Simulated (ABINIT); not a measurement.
**Optical-spectrum calculation, with input and output: AlIr (part 1 of 2)**

The run: optical-spectrum calculation of AlIr (2 atoms in the cell). Method and program: Kohn-Sham DFT of a periodic cell, LDA, PseudoDojo NC SR LDA v0.4.1 standard, no spin polarisation (ABINIT 10.8.3).

The structure derives from a Materials Project entry.

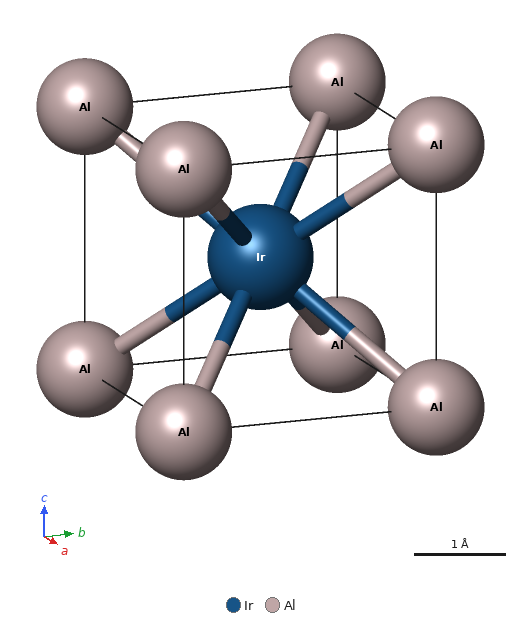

**Figure 1.** The input geometry (ball-and-stick view of the cell of the calculation, seen slightly off an axis). Near neighbours in the crystal (not all of them lie inside the picture): Ir has 8 Al at 2.59 Å; Al has 8 Ir at 2.59 Å.

**The input**
```
# Datasets
ndtset 3

# Pseudopotentials
pp_dirpath "./"
pseudos "Ir.upf, Al.upf"

# Structure
acell 5.6588885317 5.6588885317 5.6588885317
rprim
     1.0000000000     0.0000000000     0.0000000000
     0.0000000000     1.0000000000     0.0000000000
     0.0000000000     0.0000000000     1.0000000000
ntypat 2
znucl 77 13
natom 2
typat 1 2
xred
            1/2            1/2            1/2
            0.0            0.0            0.0

# Plane-wave basis
ecut 26.0

# k points
ngkpt 16 16 16
nshiftk 1
shiftk 0.5 0.5 0.5
istwfk *1

# Exchange and correlation
ixc 7

# Bands and occupations
occopt 7
tsmear 0.1 eV

# SCF cycle
nstep 80

# Output
iomode 3
prteig 0
prtebands 0

# Dataset 1: ground state
nband1 14
tolvrs1 1.0e-12
prtden1 1
prtwf1 0
kptopt1 1

# Dataset 2: empty bands at fixed density
iscf2 -3
getden2 1
nband2 22
nbdbuf2 4
tolwfr2 1.0e-12
nstep2 120
prtden2 0
kptopt2 1

# Dataset 3: wave functions and velocity matrix elements in the full zone
optdriver3 8
wfk_task3 "wfk_optics_fullbz"
getwfk3 2
nband3 18
kptopt3 1
prtevk3 1
inclvkb3 2
```

**File optic.abi**
```
&FILES
 ddkfile_1 = 'runo_DS3_1_EVK.nc',
 ddkfile_2 = 'runo_DS3_2_EVK.nc',
 ddkfile_3 = 'runo_DS3_3_EVK.nc',
 wfkfile = 'runo_DS3_WFK.nc'
/
&PARAMETERS
 broadening = 0.003675,
 domega = 0.002,
 maxomega = 0.8,
 scissor = 0.000000,
 tolerance = 0.002
/
&COMPUTATIONS
 num_lin_comp = 1,
 lin_comp = 11,
 num_nonlin_comp = 0
/
```

Run on 1 thread of Arm Neoverse V1, 24 GiB of memory available, shared host.

Command:
```bash
abinit run.abi > log 2>&1
optic optic.abi > optic.log 2>&1
```

**What the program printed**
```
.Version 10.8.3 of ABINIT
 DATASET    1 : space group Pm -3 m (#221); Bravais cP (primitive cubic)
================================================================================
 Values of the parameters that define the memory need for DATASET  1.
     intxc =       0    ionmov =       0      iscf =       7    lmnmax =       8
     lnmax =       8     mgfft =      27  mpssoang =       4    mqgrid =    3001
     natom =       2  nloc_mem =       1    nspden =       1   nspinor =       1
    nsppol =       1      nsym =      48    n1xccc =    2501    ntypat =       2
    occopt =       7   xclevel =       1
       mpw =        1177          nfft =       19683          nkpt =         120
================================================================================
================================================================================

 DATASET    2 : space group Pm -3 m (#221); Bravais cP (primitive cubic)
================================================================================
 Values of the parameters that define the memory need for DATASET  2.
     intxc =       0    ionmov =       0      iscf =      -3    lmnmax =       8
     lnmax =       8     mgfft =      27  mpssoang =       4    mqgrid =    3001
     natom =       2  nloc_mem =       1    nspden =       1   nspinor =       1
    nsppol =       1      nsym =      48    n1xccc =    2501    ntypat =       2
    occopt =       7   xclevel =       1
       mpw =        1177          nfft =       19683          nkpt =         120
================================================================================
================================================================================

 DATASET    3 : space group Pm -3 m (#221); Bravais cP (primitive cubic)
================================================================================
 Values of the parameters that define the memory need for DATASET  3.
     intxc =       0    ionmov =       0      iscf =       7    lmnmax =       8
     lnmax =       8     mgfft =      27  mpssoang =       4    mqgrid =    3001
     natom =       2  nloc_mem =       1    nspden =       1   nspinor =       1
    nsppol =       1      nsym =      48    n1xccc =    2501    ntypat =       2
    occopt =       7   xclevel =       1
       mpw =        1177          nfft =       19683          nkpt =         120
================================================================================
================================================================================

--------------------------------------------------------------------------------
------------- Echo of variables that govern the present computation ------------
--------------------------------------------------------------------------------
 -outvars: echo values of preprocessed input variables --------
            acell      5.6588885317E+00  5.6588885317E+00  5.6588885317E+00 Bohr
              amu      1.92220000E+02  2.69815390E+01
             ecut      2.60000000E+01 Hartree
           getden1          0
           getden2          1
           getden3          0
           getwfk1          0
           getwfk2          0
           getwfk3          2
             iscf1          7
             iscf2         -3
             iscf3          7
              ixc           7
           jdtset        1    2    3
                       outvar_i_n : Printing only first  50 k-points.
         kptrlatt       16    0    0      0   16    0      0    0   16
          kptrlen      9.05422165E+01
            natom           2
            nband1         14
            nband2         22
            nband3         18
           nbdbuf1          0
           nbdbuf2          4
           nbdbuf3          0
           ndtset           3
            ngfft          27      27      27
             nkpt         120
            nstep1         80
            nstep2        120
            nstep3         80
             nsym          48
           ntypat           2
                       prtocc : prtvol=0, do not print more k-points.
                       prtocc : prtvol=0, do not print more k-points.
                       prtocc : prtvol=0, do not print more k-points.
           occopt           7
        optdriver1          0
        optdriver2          0
        optdriver3          8
           prtden1          1
           prtden2          0
           prtden3          1
        prtebands           0
           prteig           0
           prtevk1          0
           prtevk2          0
           prtevk3          1
            prtwf1          0
            prtwf2          1
            prtwf3          1
           shiftk      5.00000000E-01  5.00000000E-01  5.00000000E-01
          spgroup         221
           tolvrs1     1.00000000E-12
           tolvrs2     0.00000000E+00
           tolvrs3     0.00000000E+00
           tolwfr1     0.00000000E+00
           tolwfr2     1.00000000E-12
           tolwfr3     0.00000000E+00
           tsmear      3.67493222E-03 Hartree
            typat      1  2
         wfk_task1          0
         wfk_task2          0
         wfk_task3          7
                       outvars : Printing only first  50 k-points.
           xangst      1.4972774240E+00  1.4972774240E+00  1.4972774240E+00
                       0.0000000000E+00  0.0000000000E+00  0.0000000000E+00
            xcart      2.8294442658E+00  2.8294442658E+00  2.8294442658E+00
                       0.0000000000E+00  0.0000000000E+00  0.0000000000E+00
             xred      5.0000000000E-01  5.0000000000E-01  5.0000000000E-01
                       0.0000000000E+00  0.0000000000E+00  0.0000000000E+00
            znucl       77.00000   13.00000

================================================================================

 chkinp: Checking input parameters for consistency, jdtset=   1.

 chkinp: Checking input parameters for consistency, jdtset=   2.

 chkinp: Checking input parameters for consistency, jdtset=   3.

================================================================================
== DATASET  1 ==================================================================

--- !DatasetInfo
iteration_state: {dtset: 1, }
dimensions: {natom: 2, nkpt: 120, mband: 14, nsppol: 1, nspinor: 1, nspden: 1, mpw: 1177, }
cutoff_energies: {ecut:  26.0, pawecutdg:  -1.0, }
electrons: {nelect:   2.00000000E+01, charge:   0.00000000E+00, occopt:   7.00000000E+00, tsmear:   3.67493222E-03, }
meta: {optdriver: 0, ionmov: 0, optcell: 0, iscf: 7, paral_kgb: 0, }
...

 Exchange-correlation functional for the present dataset will be:
  LDA: Perdew-Wang 92 LSD fit to Ceperley-Alder data - ixc=7
  J.P.Perdew and Y.Wang, PRB 45, 13244 (1992)

 Real(R)+Recip(G) space primitive vectors, cartesian coordinates (Bohr,Bohr^-1):
 R(1)=  5.6588885  0.0000000  0.0000000  G(1)=  0.1767131  0.0000000  0.0000000
 R(2)=  0.0000000  5.6588885  0.0000000  G(2)=  0.0000000  0.1767131  0.0000000
 R(3)=  0.0000000  0.0000000  5.6588885  G(3)=  0.0000000  0.0000000  0.1767131
 Unit cell volume ucvol=  1.8121470E+02 bohr^3
 Angles (23,13,12)=  9.00000000E+01  9.00000000E+01  9.00000000E+01 degrees

 getcut: wavevector=  0.0000  0.0000  0.0000  ngfft=  27  27  27
         ecut(hartree)=     26.000   => boxcut(ratio)=   2.00166

--- Pseudopotential description ------------------------------------------------
- pspini: atom type   1  psp file is ./Ir.upf
  77.00000  17.00000  180309                  znucl, zion, pspdat
12 -1012 3 -1 1296                            pspcod,pspxc,lmax,lloc,mmax
     nproj     2     2     2     2

- pspini: atom type   2  psp file is ./Al.upf
  13.00000   3.00000  180309                  znucl, zion, pspdat
12 -1012 2 -1 1854                            pspcod,pspxc,lmax,lloc,mmax
     nproj     2     2     2     0

   5.62738542E+02                                ecore*ucvol(ha*bohr**3)
--------------------------------------------------------------------------------

================================================================================

--- !BeginCycle
iteration_state: {dtset: 1, }
solver: {iscf: 7, nstep: 80, nline: 4, wfoptalg: 0, }
tolerances: {tolvrs: 1.00E-12, }
...

     iter   Etot(hartree)      deltaE(h)  residm     vres2
 ETOT  1  -117.31799020493    -1.173E+02 2.768E-01 4.737E+00
 ETOT  2  -117.39177188850    -7.378E-02 4.282E-02 4.483E+00
 ETOT  3  -117.39329509329    -1.523E-03 2.496E-02 4.867E-01
 ETOT  4  -117.39354163002    -2.465E-04 6.058E-03 5.333E-03
 ETOT  5  -117.39354409920    -2.469E-06 6.582E-03 1.502E-06
 ETOT  6  -117.39354410026    -1.055E-09 1.585E-03 1.808E-07
 ETOT  7  -117.39354410034    -7.830E-11 2.150E-03 2.483E-09
 ETOT  8  -117.39354410034     1.847E-13 5.305E-04 2.710E-12
 ETOT  9  -117.39354410034     1.563E-13 1.115E-03 1.030E-13

 At SCF step    9       vres2   =  1.03E-13 < tolvrs=  1.00E-12 =>converged.

 Cartesian components of stress tensor (hartree/bohr^3)
  sigma(1 1)=  2.84740154E-04  sigma(3 2)=  0.00000000E+00
  sigma(2 2)=  2.84740154E-04  sigma(3 1)=  0.00000000E+00
  sigma(3 3)=  2.84740154E-04  sigma(2 1)=  0.00000000E+00
```
